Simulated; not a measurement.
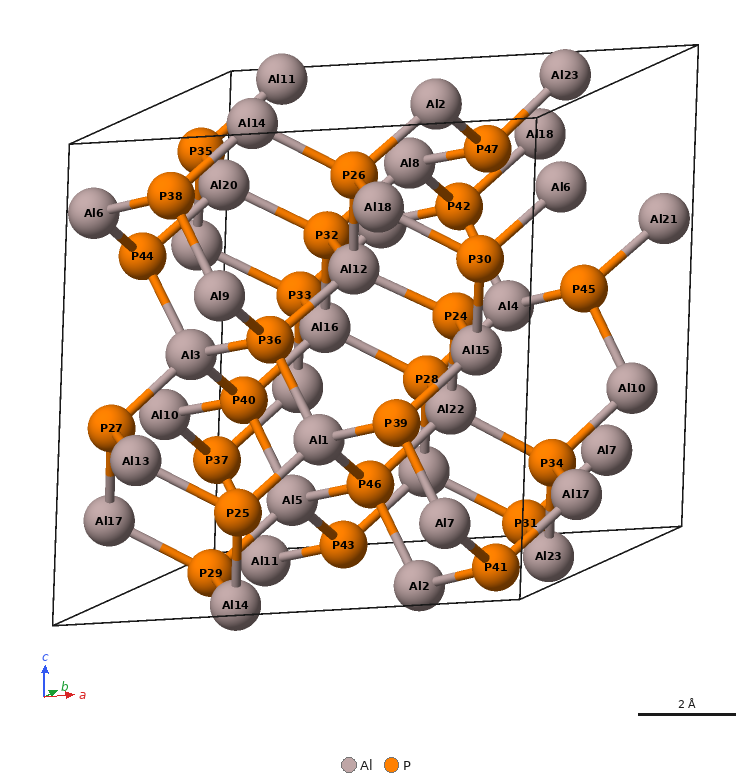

*The input geometry (ball-and-stick view of the cell of the calculation, seen slightly off an axis; atoms are numbered from 1 in the order of the input).*

Near neighbours in the crystal (not all of them lie inside the picture): Al has 4 P at 2.35 to 2.41 Å; P has 3 Al at 2.35 to 2.36 Å; P has 4 Al at 2.38 to 2.41 Å.

## Al₂₃P₂₄ (charge −1): geometry relaxation (part 1 of 3)

Al₂₃P₂₄ (defect cell, 47 atoms in the cell, total charge −1), computed with DFT PBE, scalar-relativistic, plane waves, PAW, no spin polarisation.

The structure derives from a Materials Project entry. It belongs to a series of runs on one base structure; here: Al vacancy (site b), charge -1, atoms relaxed at the host's cell, started again with a moment of 0 μB. Figures and captions count atoms from 1; the log counts them from 0 in places.

## Log
```
Engine: dft, aarch64-unknown-linux-gnu
Pseudopotentials: kind: paw
Pseudopotential: Al, paw, valence charge 3, recommended cutoff 420 eV (normal), Al.paw
Pseudopotential: P, paw, valence charge 5, recommended cutoff 420 eV (normal), P.paw
Functional definition: PBE
  parameter kappa = 0.804
  parameter beta = 0.06672455060314922
  exchange = pbe_x(kappa = kappa, mu = beta*pi^2/3)
  correlation = pbe_c(beta = beta)
Crystal: 47 atoms, lattice volume = 1002.208 Å³
Basis set: ecut = 420 eV, 19545 PW (Γ), exchange–correlation on 144×144×144 points (8 copies of the dense FFT grid, shifted against one another)
Bands: 142, of which v1, the nominal top of the filled ones, is band 95 counted from 1 (94 counted from 0)
Symmetry: 3 space group operations
Space group: R3 (ITA 146), of the structure as read, at distance tolerance 1.0e-4 Å
k-points: 2 of 8 (time reversal used)
Non-local potential: Al, projectors of the file, l = 0: 2, l = 1: 2, l = 2: 1
Non-local potential: P, projectors of the file, l = 0: 2, l = 1: 2, l = 2: 2
PAW form: soft (Blöchl's): semilocal exchange-correlation on the pseudo side does not see the compensation charge
PAW one-centre angular grid: Al, 110 points (default); XC on 64 Gauss nodes
PAW one-centre angular grid: P, 110 points (default); XC on 64 Gauss nodes
Initial density: superposition of atomic densities (neutral atoms scaled as one to the charged cell's electrons: chi_scale 0, normalization atom), corrected by the library's trained network
Initial wavefunctions: pseudopotential atomic-orbital guess
Functional: x = pbe(κ = 0.804, μ = 0.2195149727645171), c = pbe(β = 0.06672455060314922)
SCF iter   1: F=—  HF=-30518.885195 eV  |F-HF|=—  |Δ(HF+E_count)|=         —  Δρ=3.87e-3  dr2=5.65e-1  ethr=1.77e-3  ⟨swp⟩=8.0  Hψ=1527  notcnv=0  defer=53
preconditioner: auto → Resta (q_TF=auto, 2.068 Å⁻¹)  ε∞=4.9  [insulator: Δε(μ)=0.040 eV  Ē_g=8.230 eV  σ=0.010 eV  W_gap=0.67  n_scr=154 (ndim 8)  ℏωp=16.2 eV  f_vac=0.000  D(μ)=77.13/eV (n_scr^D=840)  ε∞_Penn≈4.9]
SCF iter   2: F=—  HF=-30518.823765 eV  |F-HF|=—  |Δ(HF+E_count)|=   6.14e-2  Δρ=3.38e-3  dr2=3.94e-1  ethr=2.97e-4  ⟨swp⟩=2.5  Hψ=351  notcnv=0  defer=76
SCF iter   3: F=—  HF=-30518.806100 eV  |F-HF|=—  |Δ(HF+E_count)|=   1.77e-2  Δρ=1.22e-3  dr2=4.75e-2  ethr=2.07e-4  ⟨swp⟩=1.5  Hψ=209  notcnv=0  defer=76
SCF iter   4: F=—  HF=-30518.800108 eV  |F-HF|=—  |Δ(HF+E_count)|=   5.99e-3  Δρ=7.42e-4  dr2=2.13e-2  ethr=2.50e-5  ⟨swp⟩=2.5  Hψ=335  notcnv=0  defer=76
SCF iter   5: F=—  HF=-30518.799363 eV  |F-HF|=—  |Δ(HF+E_count)|=   7.44e-4  Δρ=2.13e-4  dr2=1.86e-3  ethr=1.12e-5  ⟨swp⟩=2.0  Hψ=211  notcnv=0  defer=76
SCF iter   6: F=—  HF=-30518.800193 eV  |F-HF|=—  |Δ(HF+E_count)|=   8.30e-4  Δρ=8.90e-5  dr2=2.91e-4  ethr=9.77e-7  ⟨swp⟩=2.0  Hψ=427  notcnv=0  defer=76
SCF iter   7: F=-30518.800195 eV  HF=-30518.800194 eV  |F-HF|=2.89e-7  |Δ(HF+E_count)|=   1.36e-6  Δρ=1.08e-5  dr2=2.21e-6  ethr=8.22e-9  ⟨swp⟩=24.0  Hψ=3746  notcnv=0
SCF 1 converged in 7 iterations: F = -30518.800195 eV  dr2 = 2.21e-6
  greatest PAW one-centre occupation: 0.795 electrons in one spin orbital (limit 2), on the P atom at site 23 (counted from 0), in its partial waves of l = 0
relax step   1: F+E_penalty+E_count = -30518.80019476 eV  Δ(F+E_penalty+E_count) = +0.000e0 eV  max|allowed force component| = 5.758e-2 eV/Å  Δτ_max = 0.0000 Å  (7 SCF iters, dr2 threshold 1.56e-5 eV, accepted)
Initial density: handed on by an earlier stage of this run
Initial wavefunctions: those handed on with the density
iter 1 solved again at ethr=1.15e-6 eV; its pass at ethr=3.10e-3 eV (dr2=2.19e-3 eV) is discarded
SCF iter   1: F=—  HF=-30518.803904 eV  |F-HF|=—  |Δ(HF+E_count)|=         —  Δρ=4.46e-4  dr2=2.29e-3  ethr=1.15e-6  ⟨swp⟩=3.0  Hψ=873  notcnv=0  defer=76
preconditioner: auto → Resta (q_TF=auto, 2.068 Å⁻¹)  ε∞=4.8  [insulator: Δε(μ)=0.023 eV  Ē_g=8.245 eV  σ=0.010 eV  W_gap=0.66  n_scr=154 (ndim 8)  ℏωp=16.2 eV  f_vac=0.000  D(μ)=78.92/eV (n_scr^D=870)  ε∞_Penn≈4.8]
SCF iter   2: F=—  HF=-30518.803684 eV  |F-HF|=—  |Δ(HF+E_count)|=   2.20e-4  Δρ=2.68e-4  dr2=1.03e-3  ethr=1.15e-6  ⟨swp⟩=1.0  Hψ=208  notcnv=0  defer=76
SCF iter   3: F=—  HF=-30518.803651 eV  |F-HF|=—  |Δ(HF+E_count)|=   3.26e-5  Δρ=1.31e-4  dr2=2.24e-4  ethr=5.40e-7  ⟨swp⟩=2.0  Hψ=285  notcnv=0  defer=76
SCF iter   4: F=—  HF=-30518.803660 eV  |F-HF|=—  |Δ(HF+E_count)|=   8.20e-6  Δρ=4.16e-5  dr2=6.35e-5  ethr=1.18e-7  ⟨swp⟩=2.5  Hψ=293  notcnv=0  defer=76
SCF iter   5: F=—  HF=-30518.804298 eV  |F-HF|=—  |Δ(HF+E_count)|=   6.38e-4  Δρ=2.47e-5  dr2=2.42e-5  ethr=3.34e-8  ⟨swp⟩=1.0  Hψ=208  notcnv=0  defer=76
SCF iter   6: F=—  HF=-30518.804297 eV  |F-HF|=—  |Δ(HF+E_count)|=   4.23e-7  Δρ=7.90e-6  dr2=2.66e-6  ethr=1.27e-8  ⟨swp⟩=2.0  Hψ=212  notcnv=0  defer=76
SCF iter   7: F=—  HF=-30518.804297 eV  |F-HF|=—  |Δ(HF+E_count)|=   2.62e-7  Δρ=1.98e-6  dr2=1.66e-7  ethr=1.40e-9  ⟨swp⟩=2.0  Hψ=293  notcnv=0  defer=76
SCF iter   8: F=-30518.804297 eV  HF=-30518.804297 eV  |F-HF|=7.19e-9  |Δ(HF+E_count)|=   1.28e-8  Δρ=5.15e-7  dr2=9.44e-9  ethr=5.26e-11  ⟨swp⟩=20.0  Hψ=2325  notcnv=0
SCF 2 converged in 8 iterations: F = -30518.804297 eV  dr2 = 9.44e-9
relax step   2: F+E_penalty+E_count = -30518.80429710 eV  Δ(F+E_penalty+E_count) = -4.102e-3 eV  max|allowed force component| = 2.578e-2 eV/Å  Δτ_max = 0.0196 Å  (8 SCF iters, accepted)
SCF iter   1: F=—  HF=-30518.804266 eV  |F-HF|=—  |Δ(HF+E_count)|=         —  Δρ=2.84e-4  dr2=1.77e-3  ethr=2.64e-6  ⟨swp⟩=3.5  Hψ=575  notcnv=0  defer=76
preconditioner: auto → Resta (q_TF=auto, 2.068 Å⁻¹)  ε∞=4.8  [insulator: Δε(μ)=0.024 eV  Ē_g=8.243 eV  σ=0.010 eV  W_gap=0.66  n_scr=154 (ndim 8)  ℏωp=16.2 eV  f_vac=0.000  D(μ)=78.52/eV (n_scr^D=852)  ε∞_Penn≈4.8]
SCF iter   2: F=—  HF=-30518.804193 eV  |F-HF|=—  |Δ(HF+E_count)|=   7.33e-5  Δρ=1.77e-4  dr2=6.24e-4  ethr=9.33e-7  ⟨swp⟩=1.5  Hψ=329  notcnv=0  defer=76
SCF iter   3: F=—  HF=-30518.804152 eV  |F-HF|=—  |Δ(HF+E_count)|=   4.10e-5  Δρ=8.21e-5  dr2=8.77e-5  ethr=3.28e-7  ⟨swp⟩=2.0  Hψ=261  notcnv=0  defer=76
SCF iter   4: F=—  HF=-30518.804811 eV  |F-HF|=—  |Δ(HF+E_count)|=   6.59e-4  Δρ=2.87e-5  dr2=9.73e-6  ethr=4.62e-8  ⟨swp⟩=2.0  Hψ=286  notcnv=0  defer=76
SCF iter   5: F=—  HF=-30518.804811 eV  |F-HF|=—  |Δ(HF+E_count)|=   1.50e-9  Δρ=5.20e-6  dr2=3.47e-7  ethr=5.12e-9  ⟨swp⟩=2.5  Hψ=362  notcnv=0  defer=76
SCF iter   6: F=-30518.804811 eV  HF=-30518.804811 eV  |F-HF|=6.64e-8  |Δ(HF+E_count)|=   9.14e-8  Δρ=1.78e-6  dr2=9.11e-8  ethr=5.26e-11  ⟨swp⟩=19.0  Hψ=2354  notcnv=0
SCF 3 converged in 6 iterations: F = -30518.804811 eV  dr2 = 9.11e-8
relax step   3: F+E_penalty+E_count = -30518.80481129 eV  Δ(F+E_penalty+E_count) = -5.142e-4 eV  max|allowed force component| = 8.744e-3 eV/Å  Δτ_max = 0.0095 Å  (6 SCF iters, accepted)
```

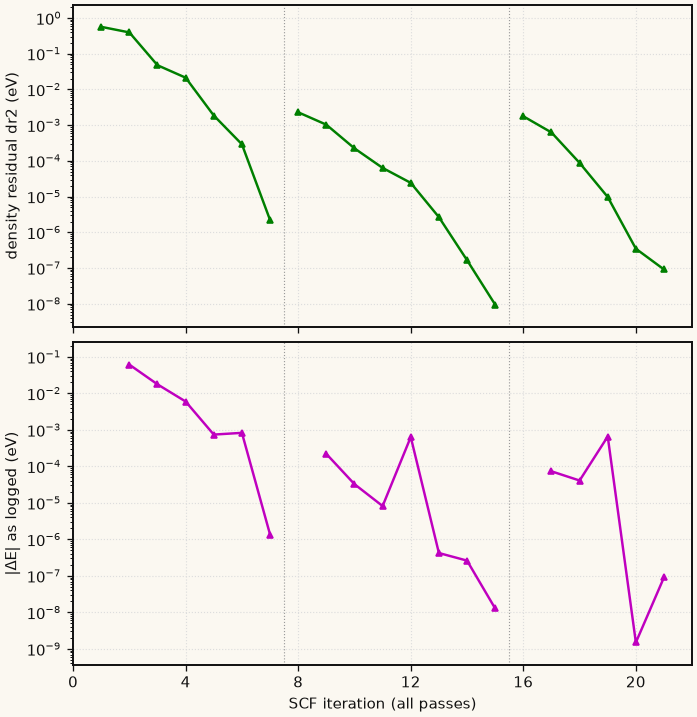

*Convergence of the self-consistent field: density residual dr2 and size of the energy change against the SCF iteration. The dotted lines part the SCF passes of the relaxation: geometry steps, rejected trials and re-solves on a re-selected basis.*

The passes take 7, 8 and 6 iterations.

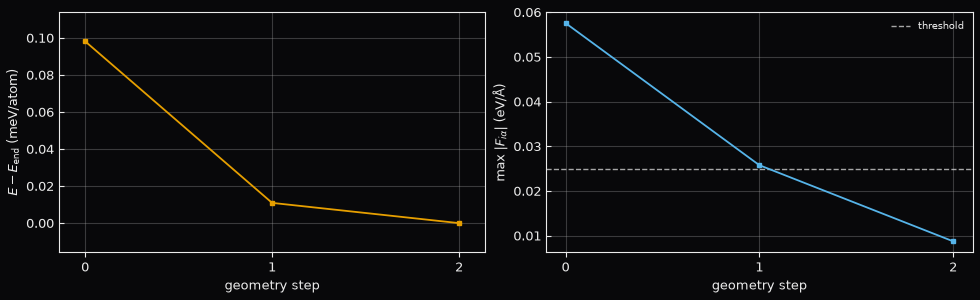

*Progress of the relaxation, step by step (the first geometry is step 0 here and step 1 in the log).*

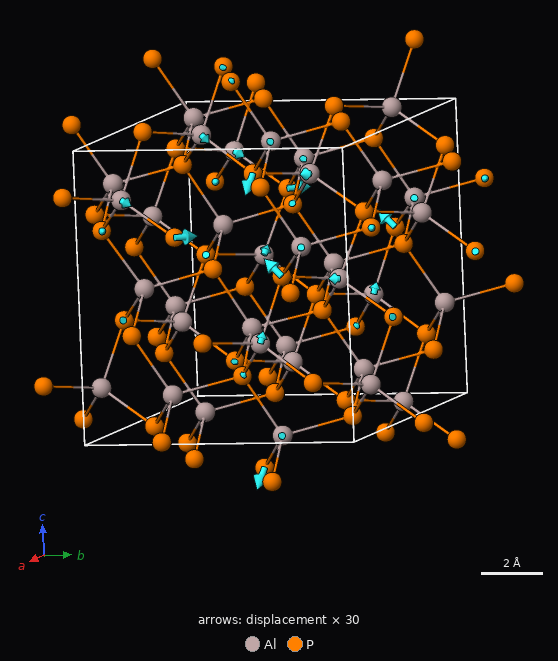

*The starting structure with the displacements as teal arrows, magnified 30 times (ball-and-stick view of the cell of the calculation, with bonded neighbours outside it, seen slightly off an axis).*

The largest moves, 0.029 Å, are those of P44, P45 and P47. Largest moves by element: P 0.029 Å, Al 0.015 Å. The cell stays as it was. Among the contacts that change: Al10–P37 2.402 → 2.407 Å. After 2 geometry steps the energy has fallen by 0.1 meV per atom. Largest force component: 0.058 eV/Å at the start, 0.0087 eV/Å at the end. (Atoms are counted from 1 in the order of the input.)

```
SCF converged after 6 iterations
Free energy (F): -30518.804811 eV
Harris-Foulkes:  -30518.804811 eV  (|F-HF|=6.64e-8)
Internal energy: -30518.800887 eV  (E = F + TS)
E sigma→0 (E₀):  -30518.802849 eV
Entropy (-TS):   -0.003925 eV (-0.084 meV/atom)
Fermi energy:    4.882390 eV
--- Per-component energies (eV) ---
  E_band       = 49.545510
  E_kinetic    = 2211.846113
  E_local      = -2063.297915  (includes V_loc(G=0)·N_el)
  E_nonlocal   = 1057.439320
  E_hartree    = 618.967762
  E_xc         = -2392.831427
  E_vxc        = -2126.754955  (∫ρ·V_xc dr)
  E_paw        = -24416.691142  (= ΣΔE_a)
  E_vpaw       = -267.623257  (= ΣTr[D̂ρ^β])
  E_aug_tail   = 0.000024  (compensation charges beyond the density's cutoff)
  E_ewald      = -5534.233621
  E_smearing   = -0.003925  (= −TS)
  E_closure    = 0.000000  (closes the sum)
  E_deformation_potential = -11.551974  (in the stress; not in F)
  Σ components = -30518.804811   (vs F -30518.804811, Δ=0.00e0)
--- Forces (eV/Å), atoms counted from 1 ---
  atom   1  Al    -0.00000000    -0.00000000     0.00427362
  atom   2  Al     0.00006555    -0.00498156     0.00083655
  atom   3  Al    -0.00434693     0.00243401     0.00083655
  atom   4  Al     0.00428138     0.00254755     0.00083655
  atom   5  Al     0.00261147    -0.00036191     0.00017615
  atom   6  Al     0.00013239    -0.00521624    -0.00034527
  atom   7  Al    -0.00099231     0.00244255     0.00017615
  atom   8  Al     0.00445120     0.00272278    -0.00034527
  atom   9  Al    -0.00161915    -0.00208064     0.00017615
  atom  10  Al    -0.00458360     0.00249347    -0.00034527
  atom  11  Al     0.00000000     0.00000000     0.00874444
  atom  12  Al    -0.00069405    -0.00023405     0.00296786
  atom  13  Al     0.00266453    -0.00031558     0.00095863
  atom  14  Al    -0.00105896     0.00246534     0.00095863
  atom  15  Al     0.00014433     0.00071809     0.00296786
  atom  16  Al    -0.00070993     0.00061858     0.00071365
  atom  17  Al    -0.00018074    -0.00092411     0.00071365
  atom  18  Al     0.00089067     0.00030553     0.00071365
  atom  19  Al    -0.00160557    -0.00214976     0.00095863
  atom  20  Al    -0.00242844    -0.00070697    -0.00344545
  atom  21  Al     0.00060197     0.00245657    -0.00344545
  atom  22  Al     0.00054971    -0.00048404     0.00296786
  atom  23  Al     0.00182647    -0.00174961    -0.00344545
  atom  24  P      0.00000000    -0.00000000     0.00161116
  atom  25  P      0.00000000    -0.00000000    -0.00207877
  atom  26  P      0.00039259    -0.00065378    -0.00047620
  atom  27  P     -0.00076248    -0.00001311    -0.00047620
  atom  28  P      0.00036989     0.00066688    -0.00047620
  atom  29  P     -0.00123908     0.00075178    -0.00147686
  atom  30  P     -0.00167715    -0.00016945     0.00219079
  atom  31  P     -0.00003152    -0.00144897    -0.00147686
  atom  32  P      0.00098533    -0.00136773     0.00219079
  atom  33  P      0.00127060     0.00069718    -0.00147686
  atom  34  P      0.00069183     0.00153718     0.00219079
  atom  35  P      0.00000000    -0.00000000    -0.00621334
  atom  36  P      0.00289891    -0.00072825    -0.00345057
  atom  37  P      0.00235093    -0.00150341    -0.00017040
  atom  38  P      0.00012653     0.00278768    -0.00017040
  atom  39  P     -0.00208013    -0.00214641    -0.00345057
  atom  40  P     -0.00259309     0.00078889    -0.00103546
  atom  41  P      0.00061335    -0.00264012    -0.00103546
  atom  42  P      0.00197974     0.00185124    -0.00103546
  atom  43  P     -0.00247746    -0.00128426    -0.00017040
  atom  44  P      0.00541079     0.00366483     0.00044983
  atom  45  P      0.00046845    -0.00651830     0.00044983
  atom  46  P     -0.00081878     0.00287465    -0.00345057
  atom  47  P     -0.00587923     0.00285346     0.00044983
  max |Σ_I F_I| component: 1.68e-5 eV/Å
--- Charged-cell corrections in eV (Makov–Payne, q = -1.000 e, ε = [10.217, 10.217, 10.992]) ---
  F (periodic)     = -30518.804811  (uncorrected; the corrections below are reported, never added to it)
  E_corr1          = +0.195168  (monopole, q²α_M/2ε̄L, of the cell on which ε is isotropic)
  F Makov-Payne    = -30518.609644  (F + E_corr1; no measured alignment; for a localised charge, not one spread in a band: unchecked)
  no potential alignment in this run, which stands beside a crystal: run the host's input off dft write-host-input, and read the two finished runs by dft place-levels (neither reads a slab, a wire or a sheet, whose cell leaves a vacuum)
--- Band table (eV) ---
  k-point 0: bands = ["-6.5822", "-6.0300", "-5.9960", "-5.9298", "-5.6387", "-5.6083", "-5.5855", "-5.3676", "-5.3095", "-5.2927", "-5.2336", "-5.0887", "-5.0744", "-4.9516", "-4.7394", "-4.7345", "-4.7137", "-4.6916", "-4.6764", "-4.6759", "-4.4706", "-4.4159", "-4.3526", "-4.3108", "-0.7674", "-0.7610", "-0.7317", "-0.4508", "-0.4270", "-0.2909", "-0.2500", "-0.2335", "-0.1526", "-0.1407", "-0.1139", "0.0072", "0.0616", "0.2240", "0.3935", "0.4386", "0.7412", "0.7506", "0.8883", "0.9241", "1.1872", "1.3210", "1.3895", "1.4331", "1.5116", "1.5809", "1.7359", "1.7396", "1.9213", "1.9458", "1.9568", "2.2347", "2.2801", "2.2978", "2.3604", "2.4681", "2.4782", "2.6175", "2.6191", "2.6229", "2.7016", "2.7242", "2.7534", "2.7582", "2.8998", "2.9943", "3.0141", "3.1654", "3.1841", "3.1995", "3.2510", "3.2762", "3.3099", "3.3724", "3.3838", "3.4048", "3.4651", "3.5784", "3.5995", "3.6123", "3.6851", "3.6902", "3.7635", "3.8045", "3.8360", "3.8881", "3.8960", "4.3065", "4.3102", "4.7221", "4.9124", "4.9190", "6.8865", "6.8873", "6.9417", "7.0200", "7.0608", "7.1048", "7.1679", "7.3763", "7.9492", "7.9550", "8.1300", "8.1341", "8.2406", "8.4367", "8.4378", "8.4772", "8.4868", "8.5545", "8.5562", "8.6089", "8.6112", "8.6640", "8.7420", "8.7751", "8.7815", "8.8810", "8.9469", "9.0898", "9.1112", "9.2114", "9.2144", "9.2435", "9.3082", "9.3277", "9.3555", "9.4027", "9.4050", "9.4494", "9.5522", "9.5585", "9.5678", "9.5844", "9.7166", "9.7176", "9.9525", "10.0019"]
  k-point 1: bands = ["-6.5376", "-6.1151", "-6.0529", "-5.9837", "-5.7121", "-5.5534", "-5.4747", "-5.2424", "-5.2194", "-5.1531", "-5.1157", "-5.0939", "-5.0661", "-5.0315", "-4.9552", "-4.9201", "-4.7971", "-4.7155", "-4.6546", "-4.5940", "-4.4957", "-4.3891", "-4.3559", "-4.2721", "-0.6388", "-0.5631", "-0.4738", "-0.4429", "-0.4288", "-0.4014", "-0.3751", "-0.3434", "-0.2894", "-0.1499", "-0.0161", "0.0173", "0.0547", "0.1617", "0.2535", "0.2670", "0.6280", "0.7883", "0.8740", "1.1024", "1.2105", "1.2715", "1.4422", "1.5120", "1.5336", "1.6713", "1.7892", "1.8443", "1.8927", "1.9246", "1.9811", "2.1031", "2.1293", "2.2497", "2.3614", "2.4296", "2.4587", "2.4815", "2.5367", "2.5896", "2.6525", "2.7568", "2.8727", "2.9073", "2.9532", "2.9939", "3.0616", "3.1259", "3.1600", "3.1890", "3.2182", "3.2682", "3.3078", "3.3989", "3.4111", "3.4330", "3.4690", "3.4981", "3.5731", "3.6577", "3.6693", "3.7263", "3.7831", "3.8438", "3.8924", "3.9494", "4.0250", "4.2015", "4.2646", "4.7108", "4.8618", "4.8854", "7.2256", "7.2680", "7.2865", "7.3205", "7.3587", "7.3948", "7.4529", "7.6173", "7.7958", "7.8283", "7.9946", "8.0126", "8.0671", "8.1000", "8.1554", "8.1882", "8.2552", "8.2827", "8.3067", "8.3475", "8.3596", "8.4064", "8.4277", "8.5073", "8.6189", "8.6668", "8.7697", "8.8135", "8.8861", "8.9698", "8.9836", "9.0445", "9.0514", "9.1226", "9.2025", "9.3006", "9.3409", "9.4981", "9.5508", "9.5817", "9.6873", "9.7195", "9.7956", "9.8411", "9.8646", "10.0116"]
```

The PBE relaxation behind this (47 atoms in its input) took 54 s (wall time) on 4 threads of Arm Neoverse V1, with a peak memory of 1.7 GiB. Launch command: `dft run input.yaml --threads 4 --pin off --max-ram 6144MiB --backend cpu --events-out ev --progress --plain --runs-dir out`. The machine was shared, and the program was a development build.
